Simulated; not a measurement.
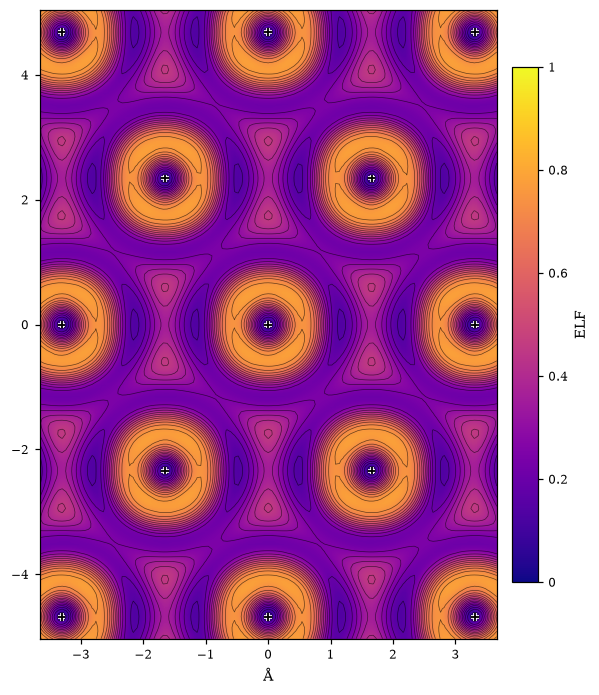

The electron localisation function on a plane through atoms (crosses mark nuclei in the plane).

Method: DFT PBE, scalar-relativistic, plane waves, PAW.

Candidates:
A. ZnO, a = 3.28 Å, b = 3.28 Å, c = 5.29 Å, α = 90.00°, β = 90.00°, γ = 120.00°. Space group P6₃mc; a cell that goes back to a database of computed crystals (as listed there, or changed since), not necessarily the ambient phase.
B. Nb, a = 3.31 Å, b = 3.31 Å, c = 3.31 Å, α = 90.00°, β = 90.00°, γ = 90.00°. Space group Im-3m; a cell that goes back to a database of computed crystals (as listed there, or changed since), not necessarily the ambient phase; computed without spin polarisation.
C. Ge, a = 4.06 Å, b = 4.06 Å, c = 6.69 Å, α = 90.00°, β = 90.00°, γ = 120.00°. Space group P6₃/mmc; a cell that goes back to a database of computed crystals (as listed there, or changed since), not necessarily the ambient phase.

### Which candidate gave the map?

Candidate B: Nb on the (11̄0) plane of the conventional cell, which holds Nb. Nb–Nb (2.87 Å): the ELF is about 0.25 at the midpoint: no shared electron pair shows on this line.

Timing: 3 timed runs behind this (PBE cell relaxation) took 9.7 to 38 s of wall time each, on one thread of Arm Neoverse V1 or Arm Neoverse V2. Launch command: `dft run input.yaml --threads 1 --pin off --max-ram 2560MiB --backend cpu --events-out ev --progress --plain --runs-dir out`. The hosts were shared, so the times are rough. The program was a development build.
